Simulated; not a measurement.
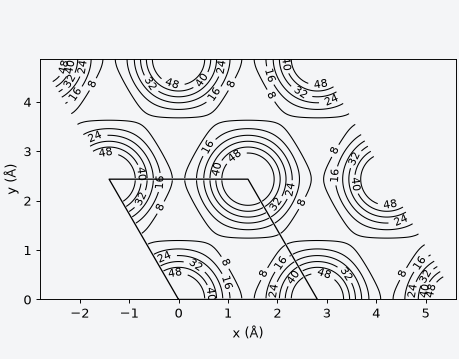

Energy landscape of a bilayer of two NiO₂ sheets (1T type), the upper one turned by 180 degrees about the normal (6 atoms in the cell). The upper layer of a bilayer is slid over the lower one; relaxed at each slide: nothing; the origin of the map has O4 above O3; the distance between the facing planes is held at 2.80 Å. Places are given modulo a cell vector. The map is drawn in real space over the plane of the slide. The scan uses a 6 × 6 grid; 7 points were computed and 29 follow by symmetry. Energies: mJ/m², counted from the lowest grid point. At a held distance the lowest stacking need not be the one that binds best once the distance relaxes. Computed with DFT PBE+D3(BJ), scalar-relativistic, plane waves, PAW. Settings: cutoff 420 eV, k-mesh 12×12×1, gaussian smearing 0.05 eV, no spin polarisation.

Drawn: contour lines labelled in mJ/m² (none above 48), the outline of one cell of the 2 × 2 shown. Between grid points the surface is interpolated. 

Describe this landscape.

The lowest grid point is at (2/6, 4/6) of the cell vectors; the map holds 2 wells of about this depth. The highest grid point, (0/6, 0/6) of the cell vectors, lies 67.2 mJ/m² above the lowest. On the interpolated surface the easiest way out of the lowest well to a well of about the same depth near (4/6, 2/6) of the cell vectors passes a barrier of about 6.8 mJ/m². Facing atoms of the upper layer at the lowest point: O above O of a deeper plane, the Ni behind them above O; at the highest: O above O, the Ni behind them above Ni.

The values on the grid:

| second ↓, first → | 0/6 | 1/6 | 2/6 | 3/6 | 4/6 | 5/6 |
| --- | --- | --- | --- | --- | --- | --- |
| 5/6 | 51.8 | 29.0 | 7.0 | 7.0 | 29.0 | 51.8 |
| 4/6 | 21.5 | 7.0 | 0.0 | 7.0 | 21.5 | 29.0 |
| 3/6 | 6.8 | 7.0 | 7.0 | 6.8 | 7.0 | 7.0 |
| 2/6 | 21.5 | 29.0 | 21.5 | 7.0 | 0.0 | 7.0 |
| 1/6 | 51.8 | 51.8 | 29.0 | 7.0 | 7.0 | 29.0 |
| 0/6 | 67.2 | 51.8 | 21.5 | 6.8 | 21.5 | 51.8 |

The input of one point:

```yaml
crystal:
  lattice:
    - [2.8111734675, 0.0, 0.0]
    - [-1.4055867338, 2.4345350371, 0.0]
    - [0.0, 0.0, 21.2823647969]
  atoms:
    - { symbol: O, position: [0.9966341143, 0.9932682285, 0.2114426683] }
    - { symbol: Ni, position: [0.3299656479, 0.6599312958, 0.2558734075] }
    - { symbol: O, position: [0.6632971815, 0.3265943631, 0.3003041466] }
    - { symbol: O, position: [0.9966305149, 0.9932610297, 0.4318684736] }
    - { symbol: Ni, position: [1.6632989812, 1.3265979625, 0.4762992127] }
    - { symbol: O, position: [1.3299674476, 1.6599348952, 0.5207299519] }
basis:
  ecutwfc: 420
kpoints:
  mp_grid: { grid: [12, 12, 1] }
hamiltonian:
  xc: pbe
  dispersion: d3bj
scf:
  occupations: { method: gaussian, width: 0.05 }
output:
  forces: true
  eigenvalues: true
efield:
  axis: 3
  dipole_correction: true
  ramp_width: 0.04
```

Time for the 7 points that were run: 5.1 min on 1 thread of Intel(R) Xeon(R) Platinum 8259CL CPU @ 2.50GHz (Skylake/Cascade Lake), on a shared host.
